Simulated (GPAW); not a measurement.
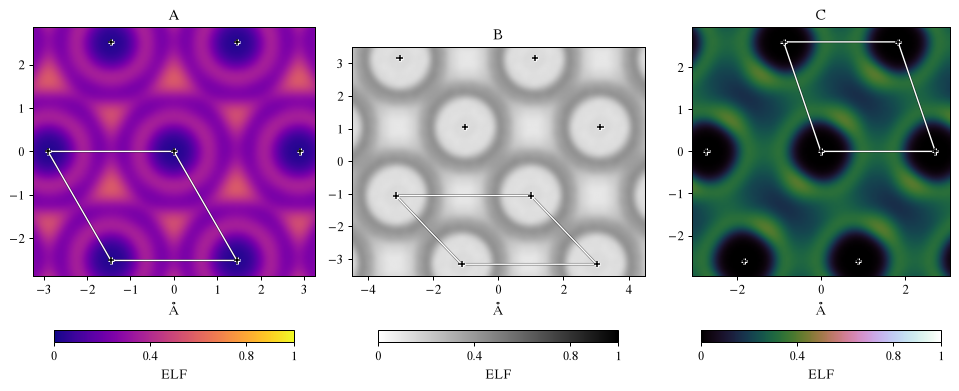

The ELF of 3 systems, each on a plane through atoms (crosses mark nuclei in the plane).

Method: Kohn-Sham DFT of a periodic cell, PBE, GPAW PAW data sets (gpaw-data 1.2.1) (GPAW).

System 1: Ta, the (001) plane of the conventional cell. Space group P6₃/mmc; a cell that goes back to a database of computed crystals (as listed there, or changed since), not necessarily the ambient phase.

```
Ta
1.0
     2.90037    0.00000    0.00000
    -1.45019    2.51180    0.00000
     0.00000    0.00000    5.16627
Ta
2
Direct
  0.33333 0.66667 0.25000
  0.66667 0.33333 0.75000
```

System 2: Pt, the (010) plane of the conventional cell. Space group P-1; a cell that goes back to a database of computed crystals (as listed there, or changed since), not necessarily the ambient phase.

```xyz
1
Lattice="-1.5675 -1.5651 1.5795 1.5822 -1.5850 -1.5847 1.5882 1.5703 1.6054" Properties=species:S:1:pos:R:3 pbc="T T T"
Pt    0.0000    0.0000    0.0000
```

System 3: Ge, the (010) plane of the standardised cell. Space group P-1; a cell that goes back to a database of computed crystals (as listed there, or changed since), not necessarily the ambient phase; computed pressure about 4 GPa in this cell.

```xyz
2
Lattice="-4.1428 0.0569 -0.0005 0.0005 -0.0082 4.2351 2.0430 2.0777 -0.0039" Properties=species:S:1:pos:R:3 pbc="T T T"
Ge    0.0000    0.0000    0.0000
Ge   -2.0712    0.0243    2.1173
```

> Match each panel to its system.

Panel A is system 1, Ta: the plane holds Ta. Ta–Ta (2.90 Å): the ELF is about 0.30 at the midpoint: no shared electron pair shows on this line. Panel B is system 3, Ge: the plane holds Ge. Ge–Ge (2.91 Å): the ELF is about 0.40 at the midpoint. Panel C is system 2, Pt: the plane holds Pt. Pt–Pt (2.72 Å): the ELF is about 0.30 at the midpoint.

Time and hardware: 3 timed runs behind this (PBE single point) needed 48 s to 1.9 min of wall time each, on one thread of Arm Neoverse V1. The hosts were shared, so the times are rough.
